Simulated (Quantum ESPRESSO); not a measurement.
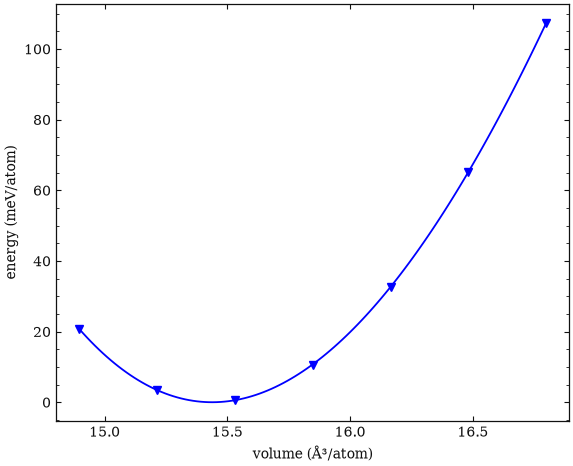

The figure shows the energy against volume.

Calculation (Quantum ESPRESSO 7.5): plane-wave DFT, no spin polarisation; energies at scaled volumes of the given cell, shape and fractions fixed, counted from the fit's minimum, third-order Birch-Murnaghan fit. Level: LDA.

**For which of these solids was it computed?**
A. W, Im-3m (No. 229)
B. MoS₂, P-3m1 (No. 164)
C. HgTe, F-43m (No. 216)

A, W: energy from 1 meV/atom to 107 meV/atom, V0 15.44 Å³/atom, B0 330 GPa. The others give: MoS₂, energy from 0.06 meV/atom to 80.81 meV/atom, V0 18.17 Å³/atom, B0 149 GPa; HgTe, energy from 0.20 meV/atom to 30.58 meV/atom, V0 33.66 Å³/atom, B0 47.8 GPa.

For HgTe, limits of the calculation: spin-orbit coupling left out, heavy elements.

For MoS₂, limits of the calculation: the atomic fractions, and in a volume scan the shape, are frozen while scaling, which makes layered, chain and framework solids too stiff.

Time and hardware: 3 timed runs behind this (LDA equation of state) took 59 s to 6.8 min of wall time each, on one thread of various AMD EPYC, Arm Neoverse and Intel Xeon processors. Launch command: `OMP_NUM_THREADS=1 pw.x -in pw.in > pw.out`. The hosts were shared with other jobs.
